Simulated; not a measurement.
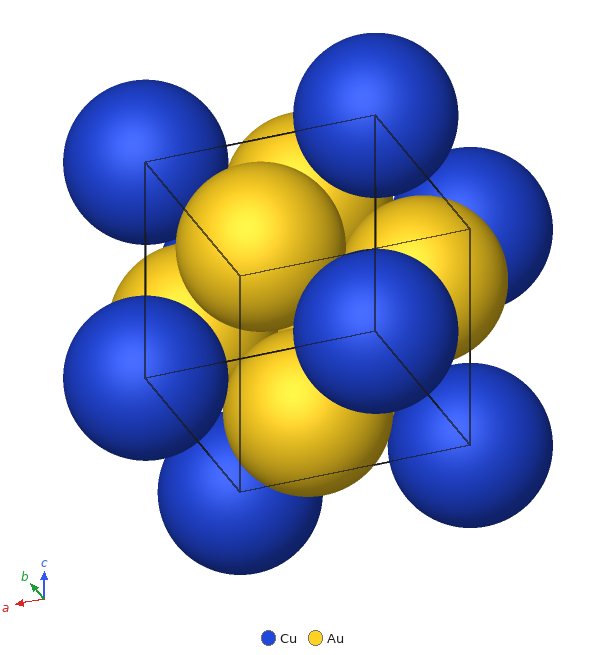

Crystal structure, space-filling style, seen from a general direction. One conventional unit cell is framed, with atoms on its boundary repeated.

CuAu3, space group Pm-3m (No. 221), a = 3.97 Å, b = 3.97 Å, c = 3.97 Å, α = 90.00°, β = 90.00°, γ = 90.00°.

Theory: DFT PBEsol, scalar-relativistic, plane waves, PAW. Numerical settings: a 420 eV plane-wave basis, k-point mesh 14×14×14, Gaussian smearing of 0.1 eV, no spin polarisation.

Does it come out as a metal, or with a gap?

Answer. No gap: in this calculation bands cross the Fermi level.

Would the cell expand or shrink if it could?

Answer. The computed pressure is 0.0 GPa, close to zero.

It derives from a structure as deposited in the Crystallography Open Database. Earlier steps of the study, as a rule a relaxation of our own, may have changed the cell and positions, so they can lie some per cent off the listed ones. The program was used for an electronic-structure calculation on it.

Time and hardware: a run of the PBEsol single point behind this (4 atoms in its input) took 17 s of wall time on one thread of Arm Neoverse V1, with a peak memory of 0.5 GiB. The host was shared, and the program was a development build.
